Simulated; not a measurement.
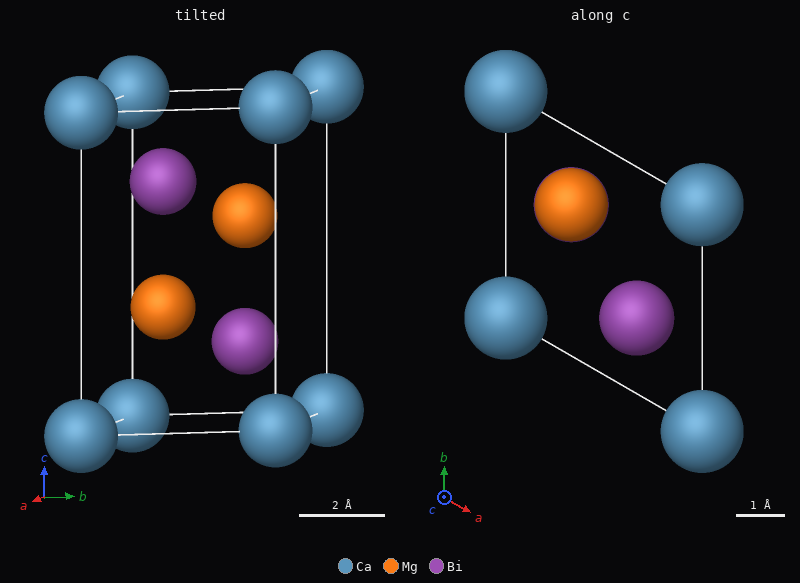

Spheres-only representation of a periodic structure, projected slightly off an axis and along the c axis. The parallelepiped is the conventional unit cell.

CaMg$_{2}$Bi$_{2}$, CaAl₂Si₂ type, space group P-3m1 (No. 164), a = 4.790 Å, b = 4.790 Å, c = 7.731 Å, α = 90.00°, β = 90.00°, γ = 120.00°. Starting structure: a measured structure from the Crystallography Open Database. Earlier steps of the study may have refined or changed the cell and positions. The program was used for an electronic-structure calculation on it.

This one geometry was computed with an electronic-structure code (DFT, plane waves, PAW) at four levels of theory: PBE with spin-orbit coupling, r2SCAN, PBEsol and PBE.

How does the band gap change with the level of theory?

PBE with spin-orbit coupling: a gap of 0.04 eV, direct; PBEsol: a gap of 0.39 eV, direct; PBE: a gap of 0.44 eV, direct; r2SCAN: a gap of 1.04 eV, direct.

Collect the results in a table.

| level | cutoff (eV) | k-mesh of the run's cell | gap (eV) | pressure (GPa) |
| --- | --- | --- | --- | --- |
| PBE with spin-orbit coupling | 420 | 9×9×6 | 0.04 | 0.0 |
| r2SCAN | 500 | 9×9×6 | 1.04 | -0.8 |
| PBEsol | 420 | 9×9×6 | 0.39 | -1.4 |
| PBE | 420 | 9×9×6 | 0.44 | 0.0 |

Gaps are taken on the k-mesh, the band path or extra points of each run.

Wall-clock times with 5 atoms in the input: PBE single point, 2 min; PBEsol single point, 2 min; r2SCAN single point, 3.1 min; PBE single point with spin-orbit coupling, 6.4 min. They ran on one thread of Arm Neoverse V1. Each time covers all that its run computed. The hosts were shared with other jobs. The program was a development build.
